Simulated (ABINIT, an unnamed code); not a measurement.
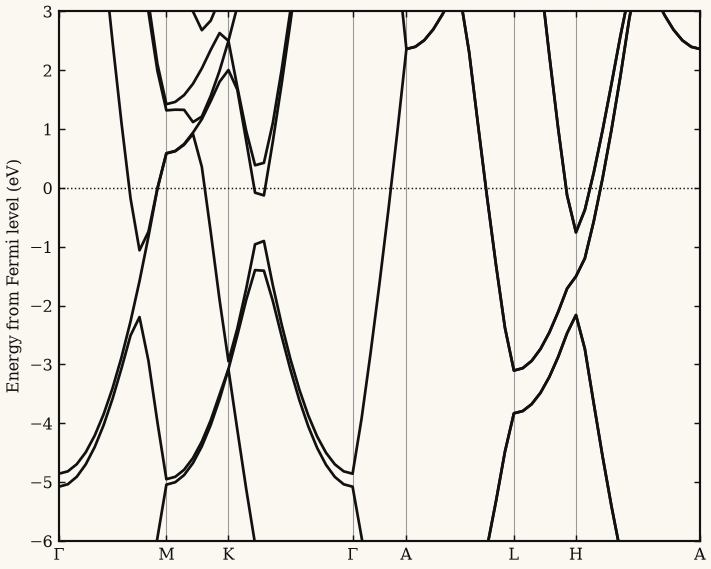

Band structure. Energies are counted from the Fermi level. The path runs straight from each named point to the next.

> Which of these calculations gave it?
A. hcp Al, space group P6_3/mmc, 2 atoms in the cell (a = 2.812 Å, c = 4.867 Å (hexagonal axes)); PBEsol
B. Pt₃In, space group Pm-3m, 4 atoms in the cell (cubic a = 3.988 Å); LDA
C. zincblende ZnS, space group F-43m (No. 216), 2 atoms in the primitive cell (cubic a = 5.404 Å); LDA

A. A metal: bands cross the Fermi level along this path. At K the nearest levels lie 2.94 eV below and 2.00 eV above the Fermi level. A hexagonal (primitive) lattice: the path Γ–M–K–Γ–A–L–H–A runs through the special points of its Brillouin zone.

Method: PBEsol, PseudoDojo NC SR PBEsol v0.4.1 standard, no spin polarisation, no spin-orbit coupling, 11×11×6 k mesh, 544 eV cutoff, Fermi-Dirac smearing of 0.05 eV (ABINIT 10.8.3 (patched build)).

This isn't the form of Al at room conditions, which is fcc. Bands are joined in order of energy, so crossings between the computed points show as kinks or gaps.

Wall time of the runs: LDA band structure in the unnamed code (2 runs, 2 to 4 atoms), 14 to 24 s each on 1 to 2 threads. They ran on various AMD EPYC and Arm Neoverse processors. Each time covers all that its run computed. The hosts were shared, and one program was a development build of the unnamed code.
